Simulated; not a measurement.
## Two runs on Ti$_{2}$O

System: Ti$_{2}$O (3 atoms in the cell).
Method of the first run: DFT PBEsol, scalar-relativistic, plane waves, PAW, spin-polarised.

The structure derives from an entry of the Crystallography Open Database. Text and figures count atoms from 1; the logs count them from 0 in places.

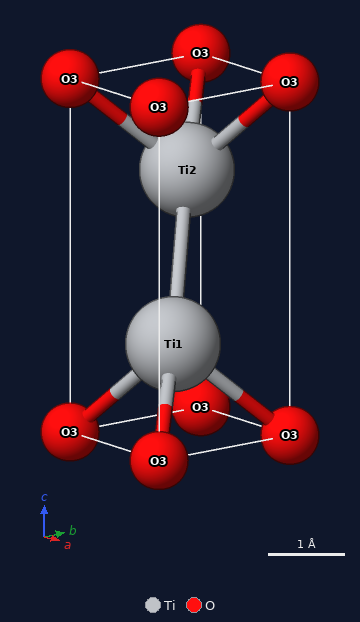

The input geometry (ball-and-stick view of the cell of the calculation, seen slightly off an axis; atoms are numbered from 1 in the order of the input). An atom can appear more than once, as a periodic image.

**The input, the first run**
```yaml
crystal:
  lattice:
    - [2.9193980238, 0.0, 0.0]
    - [-1.4596990119, 2.5282728524, 0.0]
    - [0.0, 0.0, 4.713]
  atoms:
    - { symbol: Ti, position: [0.6666666667, 0.3333333333, 0.27874], spin: 2.5 }
    - { symbol: Ti, position: [0.3333333333, 0.6666666667, 0.72126], spin: 2.5 }
    - { symbol: O, position: [0.0, 0.0, 0.0] }
basis:
  ecutwfc: 420
kpoints:
  mp_grid: { grid: [18, 18, 10] }
hamiltonian:
  xc: pbesol
scf:
  occupations: { method: gaussian, width: 0.1 }
  lower_state_search: "off"
output:
  forces: true
  stress: true
  eigenvalues: true
  populations: true
magnetization:
  spin_polarized: true
```

Command:
```bash
dft run input.yaml --threads 1 --pin off --max-ram 2560MiB --backend cpu --events-out ev --progress --plain --runs-dir out
```

Hardware: 1 thread of Intel Xeon @ 2.50GHz (Skylake/Cascade Lake), 189 GiB of memory available, shared host.

**Output, shortened to warnings, some set-up lines, iterations and results (the first run)**
```
WARN: the starting moments were not kept: the SCF closed with an absolute magnetisation of 9.5e-7 μB, where they sum to 5 μB in size (2 sites). That is at most 0.1 of that sum. Measured as dr2_m measures the in/out step, that magnetisation stands 9.9e-14 eV from none, at or under the dr2_threshold of 1.0e-7 eV: it is no larger than a step whose dr2_m would equal this threshold. The system may …
Basis set: ecut = 420 eV, 687 PW (Γ), exchange–correlation on 40×40×64 points (8 copies of the dense FFT grid, shifted against one another)
Symmetry: 12 space group operations
k-points: 330 of 3240
Initial density: superposition of atomic densities (chi_scale 0.1, normalization cell, long waves kept (reshape's long-wave potential 0.13 eV rms))
[...]
SCF iter   1: F=—  HF=-5514.628365 eV  |F-HF|=—  |Δ(HF+E_count)|=         —  Δρ=1.80e-1 (↑1.63e-1 ↓1.80e-1)  dr2=2.97e1  dr2_m=5.82e0  M=0.899 μB ∫|m|=1.340 μB  β_m=0.30  …
SCF iter   2: F=—  HF=-5512.328455 eV  |F-HF|=—  |Δ(HF+E_count)|=    2.30e0  Δρ=1.20e-1 (↑1.20e-1 ↓1.09e-1)  dr2=6.96e0  dr2_m=3.76e0  M=0.496 μB ∫|m|=0.775 μB  β_m=0.30  …
SCF iter   3: F=—  HF=-5511.159285 eV  |F-HF|=—  |Δ(HF+E_count)|=    1.17e0  Δρ=8.24e-2 (↑8.09e-2 ↓8.24e-2)  dr2=5.29e-1  dr2_m=2.05e0  M=0.410 μB ∫|m|=0.594 μB  β_m=0.30  …
SCF iter   4: F=—  HF=-5511.324239 eV  |F-HF|=—  |Δ(HF+E_count)|=   1.65e-1  Δρ=6.13e-2 (↑5.94e-2 ↓6.13e-2)  dr2=5.53e-2  dr2_m=1.14e0  M=0.321 μB ∫|m|=0.465 μB  β_m=0.30  …
SCF iter   5: F=—  HF=-5511.493211 eV  |F-HF|=—  |Δ(HF+E_count)|=   1.69e-1  Δρ=4.55e-2 (↑4.55e-2 ↓4.45e-2)  dr2=3.82e-3  dr2_m=6.45e-1  M=0.238 μB ∫|m|=0.358 μB  β_m=0.30  …
[... 8 lines ...]
SCF iter  14: F=—  HF=-5511.724681 eV  |F-HF|=—  |Δ(HF+E_count)|=   2.09e-7  Δρ=1.38e-5 (↑8.01e-6 ↓1.38e-5)  dr2=1.20e-7  dr2_m=1.54e-8  M=-0.000 μB ∫|m|=0.000 μB  β_m=0.59  …
SCF iter  15: F=-5511.724681 eV  HF=-5511.724681 eV  |F-HF|=8.09e-10  |Δ(HF+E_count)|=   2.35e-8  Δρ=1.53e-6 (↑1.53e-6 ↓1.53e-6)  dr2=3.68e-10  dr2_m=6.41e-10  M=-0.000 μB …
SCF iter  16: F=-5511.724681 eV  HF=-5511.724681 eV  |F-HF|=1.04e-10  |Δ(HF+E_count)|=   1.11e-9  Δρ=4.54e-7 (↑4.54e-7 ↓4.30e-7)  dr2=5.72e-12  dr2_m=6.06e-11  M=-0.000 μB …
SCF iter  17: F=-5511.724681 eV  HF=-5511.724681 eV  |F-HF|=9.09e-13  |Δ(HF+E_count)|=  1.41e-10  Δρ=6.94e-8 (↑6.94e-8 ↓3.44e-8)  dr2=8.21e-13  dr2_m=5.79e-13  M=-0.000 μB …
SCF 1 converged in 17 iterations: F = -5511.724681 eV  dr2 = 8.21e-13
SCF converged after 17 iterations
Magnetization: -0.0000 μB (15.0000 up, 15.0000 down)
Absolute magnetization: 0.0000 μB (∫|ρ↑−ρ↓|, with the PAW one-centre terms)
Spin contamination: 0.0000 ħ² per cell (⟨S²⟩ above its minimum at these occupations)
Per-site moments (μB) at R_I (Å): [(-3.2636397354261345e-8, 0.8815129394801346), (-3.2636397370342345e-8, 0.8815129394801346), (4.221161214361184e-8, 0.8815129394801346)]
Free energy (F): -5511.724681 eV
Harris-Foulkes:  -5511.724681 eV  (|F-HF|=9.09e-13)
Internal energy: -5511.720510 eV  (E = F + TS)
E sigma→0 (E₀):  -5511.722595 eV
Entropy (-TS):   -0.004171 eV (-1.390 meV/atom)
Fermi energy:    16.004240 eV
--- Per-component energies (eV) ---
  E_band       = -237.046783
  E_kinetic    = 725.282230
  E_local      = -1665.410840  (includes V_loc(G=0)·N_el)
  E_nonlocal   = 65.830482
  E_hartree    = 677.043742
  E_xc         = -269.142037
  E_vxc        = -340.445788  (∫ρ·V_xc dr)
  E_paw        = -2197.284218  (= ΣΔE_a)
  E_vpaw       = -376.392969  (= ΣTr[D̂ρ^β])
  E_aug_tail   = 0.002618  (compensation charges beyond the density's cutoff)
  E_ewald      = -2848.356544
  E_core_change = 0.314057  (= ΣΔE_core)
  E_smearing   = -0.004171  (= −TS)
  E_closure    = -0.000000  (closes the sum)
  Σ components = -5511.724681   (vs F -5511.724681, Δ=0.00e0)
--- Forces (eV/Å), atoms counted from 1 ---
  atom   1  Ti    -0.00000000     0.00000000    -1.32870976
  atom   2  Ti     0.00000000    -0.00000000     1.32870976
  atom   3  O      0.00000000    -0.00000000     0.00000000
  max |Σ_I F_I| component: 1.85e-17 eV/Å
--- Stress (GPa, compression-positive) ---
        2.787325      -0.000000      -0.000000
        0.000000       2.787325      -0.000000
       -0.000000       0.000000       7.706873
  P = ⅓ Tr σ = 4.4272 GPa (44.272 kbar)
--- Löwdin populations: 3 sites ---
  site symbol       q [e]    m [muB]
     0     Ti     11.5283    -0.0000
     1     Ti     11.5283    -0.0000
     2      O      6.6985     0.0000
  spilling = 0.008163 (of n_electrons = 30.000000)
```

For the second run the input was changed thus:
```diff
-  ecutwfc: 420
+  ecutwfc: 500
-  xc: pbesol
+  xc: r2scan
```

What does this change do to the results?

The total energies belong to different methods, so their difference says nothing on which is more stable or more accurate. The pressure goes from 4.43 to 9.02 GPa. The largest force goes from 1.329 to 1.049 eV/Å. The functional changes from PBEsol to r2SCAN. The SCF takes 18 iterations against 17. The plane waves at Γ go from 687 to 881. On the same kind of shared host the second run took about 2.6 times as long.

**Output, shortened to warnings, some set-up lines, iterations and results (the second run)**
```
WARN: the starting moments were not kept: the SCF closed with an absolute magnetisation of 9.1e-6 μB, where they sum to 5 μB in size (2 sites). That is at most 0.1 of that sum. Measured as dr2_m measures the in/out step, that magnetisation stands 2.7e-11 eV from none, at or under the dr2_threshold of 1.0e-7 eV: it is no larger than a step whose dr2_m would equal this threshold. The system may …
Basis set: ecut = 500 eV, 881 PW (Γ), exchange–correlation on 96×96×144 points (64 copies of the dense FFT grid, shifted against one another)
Symmetry: 12 space group operations
k-points: 330 of 3240
Initial density: superposition of atomic densities (chi_scale 0.1, normalization cell, long waves kept (reshape's long-wave potential 0.13 eV rms))
[...]
SCF iter   1: F=-5564.636549 eV  HF=-5581.471250 eV  |F-HF|=1.68e1  |Δ(HF+E_count)|=         —  Δρ=1.58e-1 (↑1.50e-1 ↓1.58e-1)  dr2=2.13e1  dr2_τ=2.79e-1  dr2_m=5.14e0  …
SCF iter   2: F=-5576.461272 eV  HF=-5580.084667 eV  |F-HF|=3.62e0  |Δ(HF+E_count)|=    1.39e0  Δρ=1.13e-1 (↑1.13e-1 ↓1.05e-1)  dr2=6.63e0  dr2_τ=1.02e-1  dr2_m=3.38e0  …
SCF iter   3: F=-5580.160376 eV  HF=-5579.551252 eV  |F-HF|=6.09e-1  |Δ(HF+E_count)|=   5.33e-1  Δρ=8.04e-2 (↑7.94e-2 ↓8.04e-2)  dr2=6.28e-1  dr2_τ=4.92e-2  dr2_m=1.95e0  …
SCF iter   4: F=-5580.457130 eV  HF=-5579.964606 eV  |F-HF|=4.93e-1  |Δ(HF+E_count)|=   4.13e-1  Δρ=6.15e-2 (↑5.96e-2 ↓6.15e-2)  dr2=6.71e-2  dr2_τ=2.08e-2  dr2_m=1.14e0  …
SCF iter   5: F=-5580.526196 eV  HF=-5580.237402 eV  |F-HF|=2.89e-1  |Δ(HF+E_count)|=   2.73e-1  Δρ=4.66e-2 (↑4.66e-2 ↓4.54e-2)  dr2=4.85e-3  dr2_τ=1.09e-2  dr2_m=6.73e-1  …
[... 9 lines ...]
SCF iter  15: F=-5580.606483 eV  HF=-5580.606481 eV  |F-HF|=1.88e-6  |Δ(HF+E_count)|=   2.49e-5  Δρ=5.56e-6 (↑4.86e-6 ↓5.56e-6)  dr2=6.87e-10  dr2_τ=4.21e-10  dr2_m=8.35e-9  …
SCF iter  16: F=-5580.606483 eV  HF=-5580.606483 eV  |F-HF|=2.79e-7  |Δ(HF+E_count)|=   1.71e-6  Δρ=1.87e-6 (↑1.63e-6 ↓1.87e-6)  dr2=1.91e-10  dr2_τ=4.47e-11  dr2_m=9.06e-10  …
SCF iter  17: F=-5580.606483 eV  HF=-5580.606483 eV  |F-HF|=2.52e-8  |Δ(HF+E_count)|=   2.69e-7  Δρ=5.19e-7 (↑5.19e-7 ↓4.43e-7)  dr2=1.96e-11  dr2_τ=3.79e-12  dr2_m=6.29e-11  …
SCF iter  18: F=-5580.606483 eV  HF=-5580.606483 eV  |F-HF|=5.95e-10  |Δ(HF+E_count)|=   2.58e-8  Δρ=1.93e-7 (↑1.56e-7 ↓1.93e-7)  dr2=7.12e-12  dr2_τ=5.17e-13  dr2_m=5.38e-12 …
SCF 1 converged in 18 iterations: F = -5580.606483 eV  dr2 = 7.12e-12
this state was not tested for a lower state beside it, because the mixer in use, unlike msr1, does not test its closes by its own steps (another_mixer; see scf.mixing.algorithm and scf.lower_state_search)
SCF converged after 18 iterations
Magnetization: -0.0000 μB (15.0000 up, 15.0000 down)
Absolute magnetization: 0.0000 μB (∫|ρ↑−ρ↓|, with the PAW one-centre terms)
Spin contamination: 0.0000 ħ² per cell (⟨S²⟩ above its minimum at these occupations)
Per-site moments (μB) at R_I (Å): [(1.1189171216820497e-6, 0.8815129394801346), (1.1189171215635405e-6, 0.8815129394801346), (-2.465744093412134e-6, 0.8815129394801346)]
Free energy (F): -5580.606483 eV
Harris-Foulkes:  -5580.606483 eV  (|F-HF|=5.95e-10)
Internal energy: -5580.602558 eV  (E = F + TS)
E sigma→0 (E₀):  -5580.604520 eV
Entropy (-TS):   -0.003925 eV (-1.308 meV/atom)
Fermi energy:    16.282136 eV
--- Per-component energies (eV) ---
  E_band       = -266.085230
  E_kinetic    = 728.537346
  E_local      = -1662.686099  (includes V_loc(G=0)·N_el)
  E_nonlocal   = 61.306176
  E_hartree    = 677.437068
  E_xc         = -262.485966
  E_vxc        = -375.484844  (∫ρ·V_xc dr)
  E_paw        = -2273.816882  (= ΣΔE_a)
  E_vpaw       = -397.520702  (= ΣTr[D̂ρ^β])
  E_aug_tail   = 0.001199  (compensation charges beyond the density's cutoff)
  E_vtau       = 24.887592  (kinetic-family band-sum trace: ∫τ·v_τ [+ j·A + Jᵃ·Aᵃ] dr)
  E_ewald      = -2848.356544
  E_core_change = -0.538855  (= ΣΔE_core)
  E_smearing   = -0.003925  (= −TS)
  E_closure    = -0.000000  (closes the sum)
  Σ components = -5580.606483   (vs F -5580.606483, Δ=0.00e0)
--- Forces (eV/Å), atoms counted from 1 ---
  atom   1  Ti    -0.00000000     0.00000000    -1.04894883
  atom   2  Ti     0.00000000    -0.00000000     1.04894883
  atom   3  O      0.00000000     0.00000000     0.00000000
  max |Σ_I F_I| component: 6.16e-32 eV/Å
--- Stress (GPa, compression-positive) ---
        6.417736       0.000000      -0.000000
        0.000000       6.417736       0.000000
       -0.000000       0.000000      14.220068
  P = ⅓ Tr σ = 9.0185 GPa (90.185 kbar)
--- Löwdin populations: 3 sites ---
  site symbol       q [e]    m [muB]
     0     Ti     11.4869     0.0000
     1     Ti     11.4869     0.0000
     2      O      6.7701    -0.0000
  spilling = 0.008537 (of n_electrons = 30.000000)
```

**The two runs side by side**

| quantity | the first run | the second run |
| --- | --- | --- |
| outcome | converged | converged |
| free energy per atom (eV) | −1837.2416 | −1860.2022 |
| energy per atom, smearing taken to zero (eV) | −1837.2409 | −1860.2015 |
| gap on the mesh (eV) | 0.00 | 0.00 |
| net moment of the cell (μB) | 0.00 | 0.00 |
| absolute moment of the cell (μB) | 0.00 | 0.00 |
| pressure (GPa) | 4.43 | 9.02 |
| largest force (eV/Å) | 1.329 | 1.049 |
| SCF iterations | 17 | 18 |
| irreducible k-points | 330 | 330 |
| plane waves at Γ | 687 | 881 |
| wall time (shared host) | 96 s | 4.2 min |

For the first run: Warnings: starting moments were lost or changed. For the second run: The electronic state found may not be the lowest one. Warnings: starting moments were lost or changed; no lower state was ruled out.
